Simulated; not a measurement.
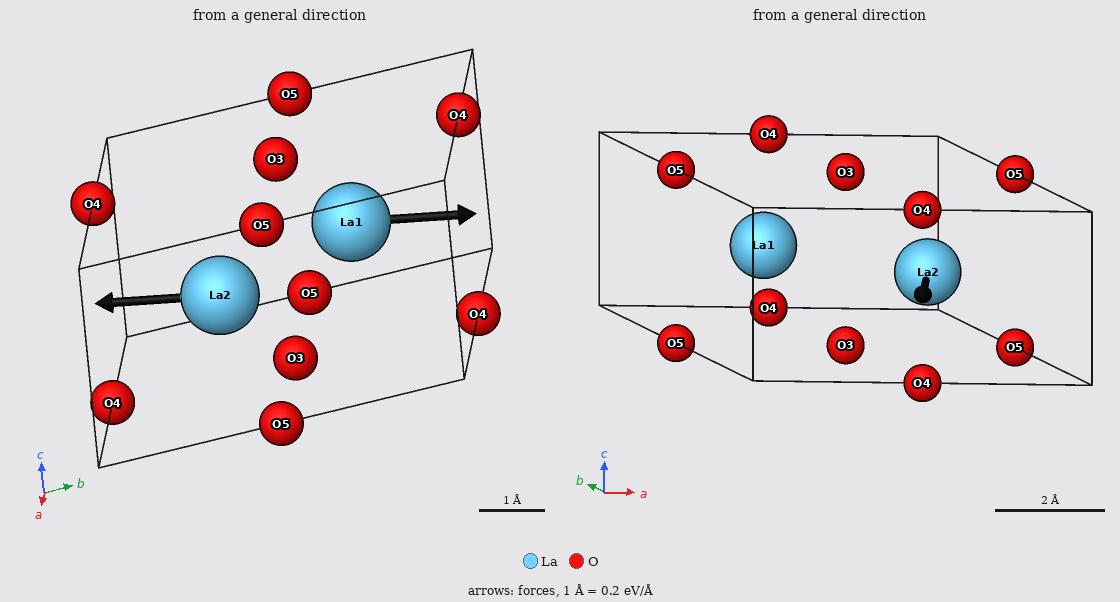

Spheres-only drawing of the structure, looking from two general directions. The wireframe shows the simulation cell. The arrows are the computed forces on the atoms.

System: La2O3. Method used: DFT PBE, scalar-relativistic, plane waves, PAW. It ran with a cutoff energy of 420 eV, a 6×6×8 mesh of k-points, Gaussian smearing of 0.05 eV, no spin polarisation.

**Is the structure at a minimum of the energy?**

No. The atoms still feel forces of up to about 0.28 eV/Å, far above a usual threshold of 0.01 to 0.03 eV/Å.

**Which atom is furthest from force balance?**

La1 and La2, about 0.28 eV/Å.

It goes back to a structure as deposited in the Crystallography Open Database. The cell was then strained or its atoms displaced on purpose. It went into a calculation with the program.

The PBE single point behind this (5 atoms in its input) took 6.7 s (wall time) on 4 threads of AMD EPYC 7R13 (Zen 3), with a peak memory of 0.54 GiB. The host was shared with other jobs. The program was a development build.
